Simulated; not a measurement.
## Electronic structure of CoO in real space

```yaml
crystal:
  lattice:
    - [3.13930, 0.00000, -0.00061]
    - [0.00000, 3.13930, -0.00061]
    - [-0.00076, -0.00076, 3.88491]
  atoms:
    - { symbol: Co, position: [0.00000, 0.00000, 0.00000] }
    - { symbol: Co, position: [0.50000, 0.50000, 0.50000] }
    - { symbol: O, position: [0.00000, 0.00000, 0.50000] }
    - { symbol: O, position: [0.50000, 0.50000, 0.00000] }
```

Space group I4/mmm (the run itself found C2/m); changed on purpose from its base cell (band edges of the strained film's bulk); computed pressure about −5 GPa in this cell; spin-polarised.

All numbers below come from DFT PBEsol, scalar-relativistic, plane waves, PAW.

The density is the valence pseudo-density of a PAW calculation; it isn't the true density close to the nuclei.

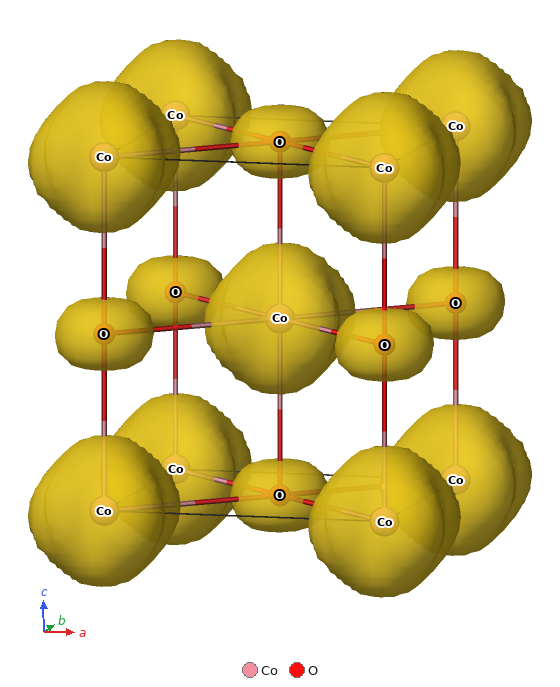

Figure 1. Isosurface of the spin density at +0.2 e/Å³ (yellow), seen slightly off an axis. Sticks mark near contacts.

Which atoms carry the moments, and with what signs?

Answer. The largest spin moments sit on Co: +2.3 μB (×2) in one cell of 4 atoms, with smaller moments on other sites: O (up to +0.31 μB): parallel main moments (a ferromagnetic arrangement) in this solution. The cell of the calculation (2 atoms) carries 2.8 μB of net spin moment.

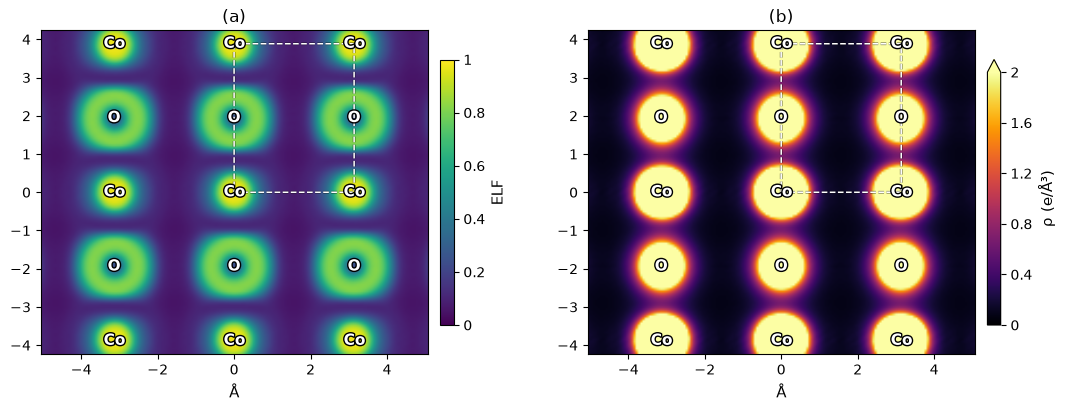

Figure 2. (a) electron localisation function; (b) valence electron density on the (100) plane of the conventional cell.

Describe what can be read from this map.

Answer. Atoms in the plane: Co and O.
Co–O (1.94 Å): ρ at the midpoint is about 0.66 e/Å³; the ELF peaks at about 0.80 in the valence shell of O, 0.6 Å from its nucleus, and is about 0.15 at the midpoint (no localised pair shows between them).
Between the atoms the lowest density in this plane is 0.08 e/Å³.
The features right at Co lie inside the PAW spheres, where the map follows smoothed inner orbitals and isn't to be read closely.

Does the calculation make it a metal, or give it a gap?

Answer. It has no gap at the Fermi level in this calculation; for some compounds with open d or f shells that is a failure of the functional, or of the magnetic order tried, and not a property.

Time and hardware: the PBEsol single point behind this (2 atoms in its input) took 8.9 s of wall time on 4 threads of Intel Xeon Platinum 8375C (Ice Lake), with a peak memory of 0.68 GiB. The command was `dft run input.yaml --threads 4 --pin off --max-ram 10240MiB --backend cpu --events-out ev --progress --plain --runs-dir out`. The host was shared, so the time is rough. The program was a development build.
